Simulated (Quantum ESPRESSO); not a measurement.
# A series of single points on HfO₂

System: HfO₂ (12 atoms in the cell).
Method: Kohn-Sham DFT of a periodic cell, LDA, GBRV 1.5 LDA, no spin polarisation (Quantum ESPRESSO 7.5).

The 7 runs differ only in the geometry, by an even scaling of the cell at fixed fractional positions. The structure derives from a Materials Project entry.

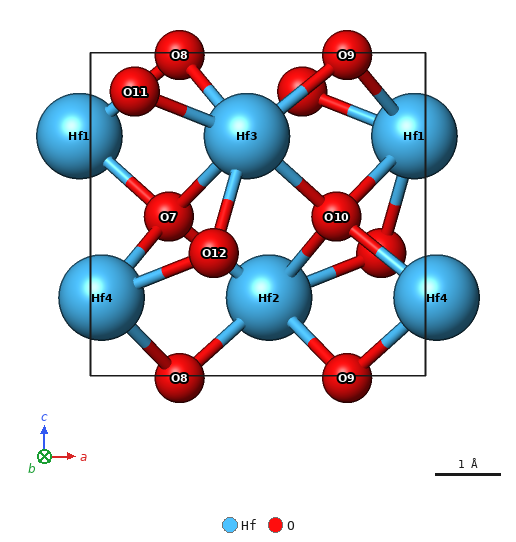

Figure 1. The structure of run 4 (ball-and-stick view of the cell of the calculation, along the b axis; atoms are numbered from 1 in the order of the input).

**Input of run 4**
```
&CONTROL
  calculation = 'scf'
  prefix = 'pwscf'
  outdir = './tmp'
  pseudo_dir = './pseudo'
  tprnfor = .true.
  tstress = .true.
  disk_io = 'nowf'
/
&SYSTEM
  ibrav = 0
  nat = 12
  ntyp = 2
  ecutwfc = 45
  ecutrho = 360
  nbnd = 62
  occupations = 'smearing'
  smearing = 'fd'
  degauss = 0.00367493
/
&ELECTRONS
  conv_thr = 2.4d-09
  electron_maxstep = 120
  mixing_beta = 0.5
/
ATOMIC_SPECIES
Hf   178.4900 hf_lda_v1.uspp.F.UPF
O     15.9990 o_lda_v1.2.uspp.F.UPF
CELL_PARAMETERS angstrom
   5.2194633600    0.0000000000    0.0000000000
   0.0000000000    5.0047636900    0.0000000000
   0.0000000000    0.0000000000    5.0326850500
ATOMIC_POSITIONS crystal
Hf     0.9669940000    0.7325208200    0.7414403500
Hf     0.5330060000    0.7325208200    0.2414403500
Hf     0.4669940000    0.2674791800    0.7414403500
Hf     0.0330060000    0.2674791800    0.2414403500
O      0.6321274500    0.9286454000    0.8792672600
O      0.8678725500    0.9286454000    0.3792672600
O      0.2339485200    0.5398830500    0.4922923900
O      0.2660514800    0.5398830500    0.9922923900
O      0.7660514800    0.4601169500    0.9922923900
O      0.7339485200    0.4601169500    0.4922923900
O      0.1321274500    0.0713546000    0.8792672600
O      0.3678725500    0.0713546000    0.3792672600
K_POINTS automatic
4 5 4 0 0 0
```

Command:
```bash
OMP_NUM_THREADS=1 mpirun -n 2 pw.x -nk 2 -in pw.in > pw.out
```

Run 5 differs from it as follows:
```diff
-   5.2194633600    0.0000000000    0.0000000000
-   0.0000000000    5.0047636900    0.0000000000
-   0.0000000000    0.0000000000    5.0326850500
+   5.2540303499    0.0000000000    0.0000000000
+   0.0000000000    5.0379087863    0.0000000000
+   0.0000000000    0.0000000000    5.0660150614
```

**Results, with one run withheld**

| run | volume per atom (Å³) | free energy per atom, from the lowest run given (meV) | pressure (GPa) | gap on the mesh (eV) |
| --- | --- | --- | --- | --- |
| 1 | 10.298 | 14.97 | 11.63 | 4.58 |
| 2 | 10.517 | 3.17 | 4.95 | 4.50 |
| 3 | 10.736 | 0.00 | −1.04 | 4.43 |
| 4 | 10.955 | 4.61 | −6.42 | 4.36 |
| 5 | 11.175 | ? | ? | ? |
| 6 | 11.394 | 34.13 | −15.59 | 4.22 |
| 7 | 11.613 | 57.67 | −19.48 | 4.15 |

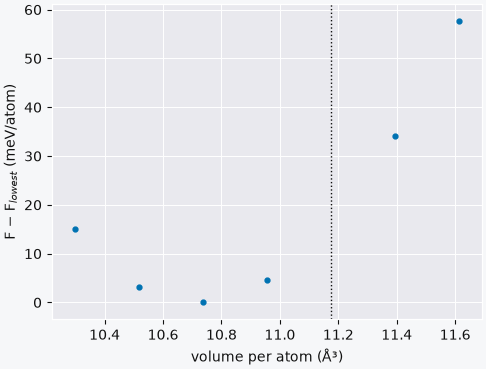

Figure 2. Free energy per atom of the runs given; the dotted line marks run 5.

Estimate the energy of run 5 from the others.

A cubic polynomial in V^(−2/3) (the Birch–Murnaghan form), fitted to the 6 runs given, misses them by at most 0.01 meV per atom. With x = V^(−2/3) − 0.20338 Å⁻², it reads F = 2.8451 − 2396.7 x + 4.9688e+05 x² + 2.4341e+05 x³ (meV per atom). At run 5 it gives 16.25 meV per atom, and the run itself gives 16.24. The slope of the fit gives a pressure −dF/dV of −10.87 GPa there, and the run prints −11.25 GPa. The two needn't agree exactly: the fit is approximate, and the printed stress carries an error of its own. The fit has its minimum at 10.712 Å³ per atom, where V d²F/dV² gives 281 GPa. Cell shape and fractional positions are held, so this is the stiffness under even scaling; the relaxed bulk modulus wasn't computed. The gap on the mesh goes, without turning, from 4.58 eV in run 1 to 4.15 eV in run 7; run 5 has 4.29 eV. These are gaps of this functional on this mesh, which can miss the band edges; they aren't the measured gap.

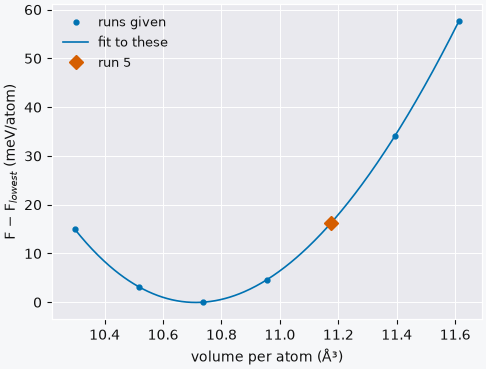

Figure 3. The fit and the withheld run.

**Some lines of the output (run 5)**
```
[...]
     total energy              =    -894.07585221 Ry
     total energy              =    -894.54881361 Ry
     total energy              =    -894.64465841 Ry
     total energy              =    -894.65553485 Ry
     total energy              =    -894.65586732 Ry
     total energy              =    -894.65589887 Ry
     total energy              =    -894.65591324 Ry
     total energy              =    -894.65591421 Ry
     total energy              =    -894.65591430 Ry
     the Fermi energy is    13.4985 ev
!    total energy              =    -894.65591430 Ry
     The total energy is F=E-TS. E is the sum of the following terms:
     Computing stress (Cartesian axis) and pressure
          total   stress  (Ry/bohr**3)                   (kbar)     P=     -112.55
```

Notes on the run: negative rho. Spin–orbit coupling is left out, which matters for Hf.

Timing: 7 timed runs behind this (LDA single point; inputs of 12 atoms) needed 1.8 to 2.5 min of wall time each (median 2.2 min), on 2 MPI ranks of Arm Neoverse V1. The hosts were shared with other jobs.
